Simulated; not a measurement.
Rh

```
Rh
1.0
     2.78454    0.00000    0.00000
    -1.39227    2.41148    0.00000
     0.00000    0.00000    4.51534
Rh
2
Direct
  0.33333 0.66667 0.25000
  0.66667 0.33333 0.75000
```

Space group P6₃/mmc; a structure from a database of computed crystals, not necessarily the ambient phase; computed pressure about −25 GPa in this cell.

Computed with Kohn-Sham DFT of a periodic cell, PBE0, built-in PAW.

**What will maps of the valence pseudo-density and electron localisation function show?**

Rh–Rh (2.78 Å): ρ is about 0.31 e/Å³ halfway; the ELF is about 0.25 at the midpoint; no localised pair shows between them.

**Does the calculation give a band gap?**

It has no gap at the Fermi level at this level of theory.

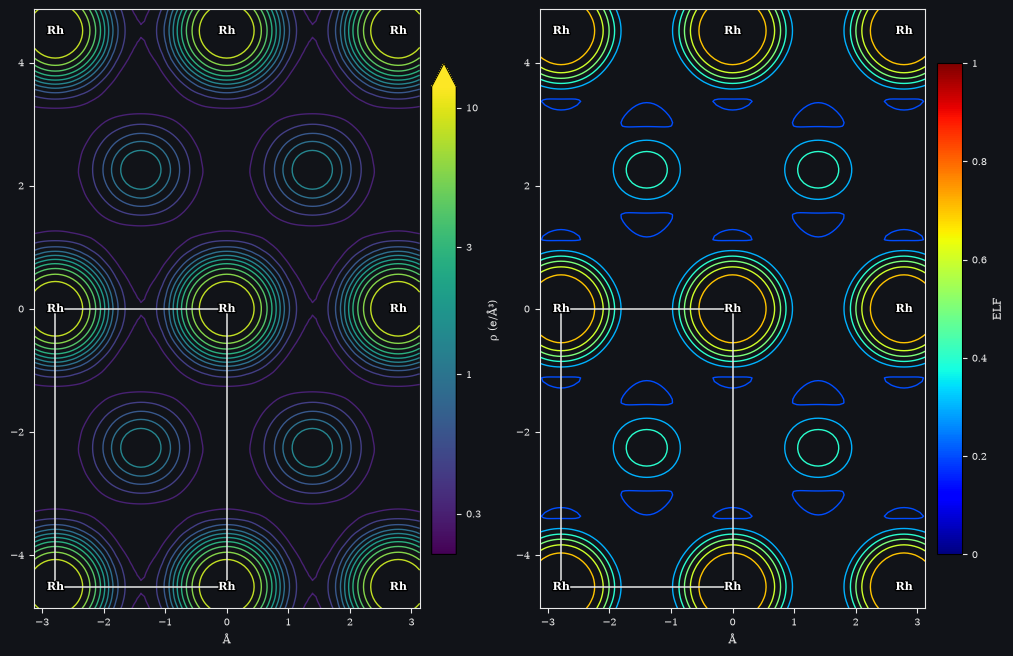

Computed valence pseudo-density and electron localisation function on the (010) plane of the conventional cell, in this order. Atoms just off the plane (Rh, 0.8 Å away) can leave unmarked features too.

In a PAW calculation such maps are meaningful between the atoms, not at the nuclei.

Time and hardware: a run of the PBE0 single point behind this (2 atoms in its input) needed 14 s on 2 threads of Arm Neoverse V1, with a peak memory of 0.73 GiB. Launch command: `dft run input.yaml --threads 2 --pin off --max-ram 5632MiB --backend cpu --events-out ev --progress --plain --runs-dir out`. The host was shared, and the program was a development build.
